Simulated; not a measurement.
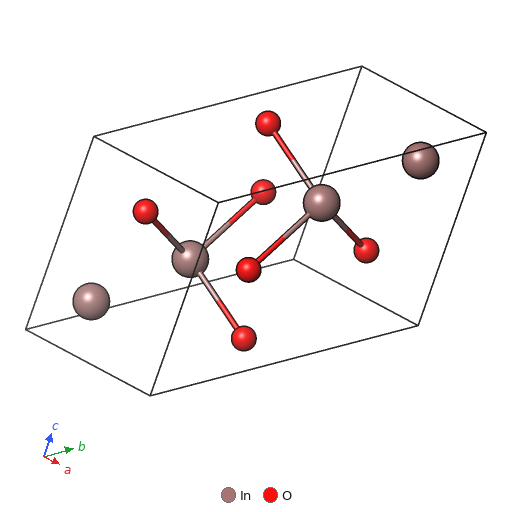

System: Ba on In in In₂O₃. The picture shows the cell.

The given structure:
```yaml
crystal:
  lattice:
    - [2.75620, 1.59130, 4.84570]
    - [-2.75620, 1.59130, 4.84570]
    - [0.00000, -3.18260, 4.84570]
  atoms:
    - { symbol: In, position: [0.64260, 0.64260, 0.64260] }
    - { symbol: In, position: [0.85740, 0.85740, 0.85740] }
    - { symbol: In, position: [0.35740, 0.35740, 0.35740] }
    - { symbol: In, position: [0.14260, 0.14260, 0.14260] }
    - { symbol: O, position: [0.04590, 0.75000, 0.45410] }
    - { symbol: O, position: [0.75000, 0.45410, 0.04590] }
    - { symbol: O, position: [0.45410, 0.04590, 0.75000] }
    - { symbol: O, position: [0.95410, 0.25000, 0.54590] }
    - { symbol: O, position: [0.54590, 0.95410, 0.25000] }
    - { symbol: O, position: [0.25000, 0.54590, 0.95410] }
```

Calculation: plane-wave DFT with PAW datasets, no spin-orbit coupling: charge states of a defect in a supercell, each relaxed, energies with the Fermi level at the host's valence band top, point-charge and alignment terms added, levels over that top; states with a carrier in a band of the host get no energy and no level, and a charge is named only where none of them lies lower; host gap over the whole zone. Level: PBEsol.

| setting | value |
| --- | --- |
| host atoms in supercell | 40 |
| wave cutoff | 420 eV |
| k mesh | 2×2×2 |
| k shift | (0.5, 0.5, 0.5) (mesh steps) |
| xc grid | 2 |
| gaussian smearing | 0.02 eV |
| start displacement | 0 Å |
| electrons started on | no chosen atoms |
| host gap | 1.111 eV |

Describe the result: the formation energy of each charge state against the Fermi level.

The stable charge changes at 0.62 eV (0/−1) above the valence band top. Of the charges run, the lowest is 0 at the valence band top, 0 at mid-gap and −1 at the conduction band bottom, 1.11 eV higher. With the Fermi level at mid-gap the formation energy is 0.6 eV against the elements' standard states.

| charge | formation energy with the Fermi level at the valence band top (eV) |
| --- | --- |
| 0 | 0.62 |
| −1 | 1.24 |

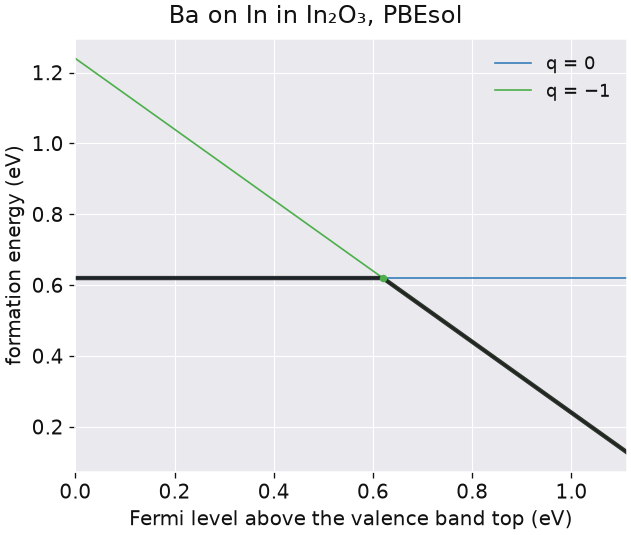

The thick line follows the lowest charge state; the axis spans the host's computed gap.

Note: no random start, atoms held to the supercell's symmetry; potential alignment in doubt; small supercell.

Wall time of the runs with 40 atoms in the input: PBEsol single point, 3.5 s; PBEsol relaxation (2 runs), 29 to 95 s each. They ran on 8 threads of Arm Neoverse V2. Launch command: `dft run input.yaml --threads 8 --pin off --max-ram 16384MiB --backend cpu --events-out ev --progress --plain --runs-dir out`. This isn't a like-for-like benchmark. The machines were shared, and the program was a development build.
